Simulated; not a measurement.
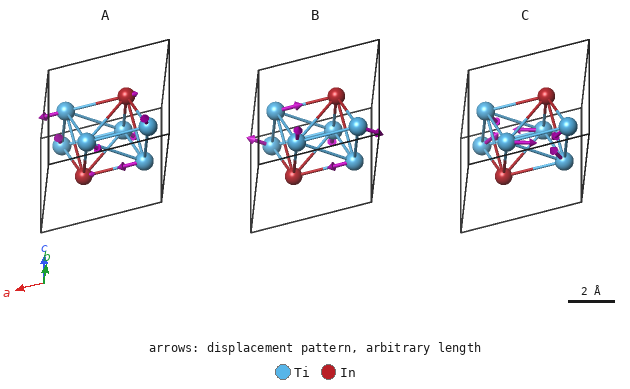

Modes of crystalline Ti3In, space group P6₃/mmc (No. 194), at the zone centre (one member of each degenerate set). Displacements are drawn as purple arrows; their common scale and sign are arbitrary. The picture is a ball-and-stick view of the cell of the calculation, seen from a free direction.

Theory: DFT PBE, scalar-relativistic, plane waves, PAW.

The frequencies depend somewhat on the k-mesh and the smearing.

Give the symmetry species and the selection rules of each.

Answer. A is E₁u, infrared-active by symmetry (235 cm⁻¹). B is A₂g, silent by symmetry (neither infrared- nor Raman-active) (170 cm⁻¹). C is A₁g, Raman-active by symmetry (214 cm⁻¹). The crystal has a centre of inversion, so no mode is both. In a metal the free carriers screen the infrared response.

Cost: a run of the PBE phonon calculation behind this needed 28 min of wall time on one thread of Intel Xeon at 2.5 GHz (Skylake/Cascade Lake), with a peak memory of 1.7 GiB. The host was shared with other jobs. The program was a development build.
